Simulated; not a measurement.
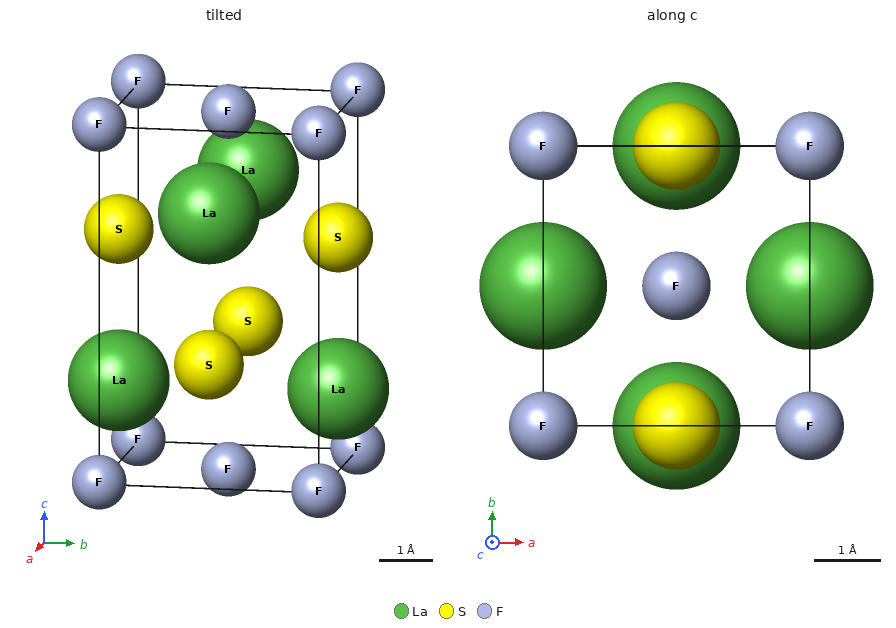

The figure gives a spheres-only picture of the atoms, viewed slightly off an axis and along the c axis. The conventional unit cell is outlined; an atom on or near a face, edge or corner is repeated at each equivalent position.

LaSF, space group Pmmn (No. 59), a = 4.054 Å, b = 4.257 Å, c = 6.972 Å, α = 90.00°, β = 90.00°, γ = 90.00°. Provenance: a structure based on an entry of the Crystallography Open Database. The cell was then strained or its atoms displaced on purpose. An electronic-structure calculation with the program was run on it.

This one geometry was computed with an electronic-structure code (DFT, plane waves, PAW) at three levels of theory: r2SCAN, PBE and HSE06. It was relaxed with r2SCAN and then strained.

How does the band gap change with the level of theory?

Answer. PBE: a gap of 1.62 eV, direct; r2SCAN: a gap of 1.99 eV, direct; HSE06: a gap of 2.46 eV, direct.

Collect the results in a table.

Answer.
| level | cutoff (eV) | k-mesh of the run's cell | gap (eV) | pressure (GPa) |
| --- | --- | --- | --- | --- |
| r2SCAN | 500 | 6×6×4 | 1.99 | -4.2 |
| PBE | 420 | 6×6×4 | 1.62 | -3.2 |
| HSE06 | 420 | 4×4×2 | 2.46 | -4.6 |

Gaps are taken on the k-mesh, the band path or extra points of each run.

Wall time of the runs with 6 atoms in the input: PBE single point, 1.2 s; r2SCAN single point, 3 s; HSE06 single point, 33 s. They ran on 4 threads of AMD EPYC 9R45 (Zen 5). Launch command: `dft run input.yaml --threads 4 --pin off --max-ram 4608MiB --backend cpu --events-out ev --progress --plain --runs-dir out`. This isn't a like-for-like benchmark. The hosts were shared, and the program was a development build.
